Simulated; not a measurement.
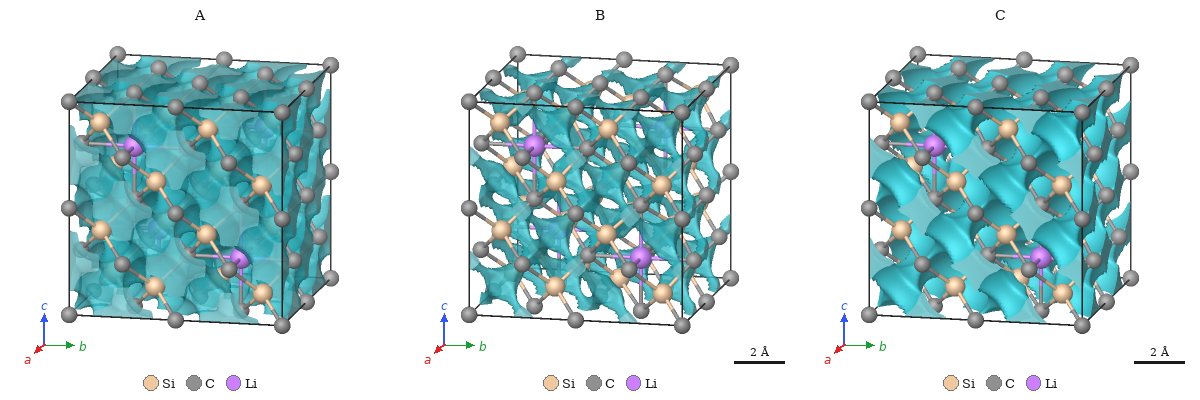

Three surfaces of the space that a probe's centre can reach in LiSi8C8 in space group F-43m, computed for probe radii of 0.20, 0.35, 0.50 Å, in shuffled order. Pale faces close the region where the drawn box cuts it.

The atoms' radii are covalent radii (Cordero): Si 1.11 Å, C 0.76 Å, Li 1.28 Å.

Source of the atomic positions: the end point of a relaxation in a fixed cell with the program, DFT PBE, scalar-relativistic, plane waves, PAW.

```cif
data_structure
_symmetry_space_group_name_H-M 'F-43m'
_symmetry_Int_Tables_number 216
_cell_length_a 8.7595
_cell_length_b 8.7595
_cell_length_c 8.7595
_cell_angle_alpha 90.000
_cell_angle_beta 90.000
_cell_angle_gamma 90.000
_cell_volume 672.10
loop_
_atom_site_label
_atom_site_type_symbol
_atom_site_symmetry_multiplicity
_atom_site_Wyckoff_symbol
_atom_site_fract_x
_atom_site_fract_y
_atom_site_fract_z
_atom_site_occupancy
Si1 Si 16 e 0.87583 0.87583 0.62417 1
Si2 Si 16 e 0.11826 0.88174 0.88174 1
C1 C 24 g 0.25000 0.50196 0.75000 1
C2 C 4 a 0.00000 0.00000 0.00000 1
C3 C 4 b 0.50000 0.00000 0.00000 1
Li1 Li 4 c 0.25000 0.75000 0.75000 1
```

**Which panel belongs to which radius, and what does each show?**

A: 0.20 Å, a three-dimensional network, 37 % of the volume. C: 0.35 Å, a three-dimensional network, 22 % of the volume. B: 0.50 Å, a three-dimensional network, 10 % of the volume. The larger the probe, the smaller the space left to it.

The PBE relaxation behind this (17 atoms in its input) took 8.4 s of wall time on 4 threads of Intel Xeon 6975P-C (Granite Rapids), with a peak memory of 0.6 GiB. The command was `dft run input.yaml --threads 4 --pin off --max-ram 8192MiB --backend cpu --events-out ev --progress --plain --runs-dir out`. The host was shared, and the program was a development build.
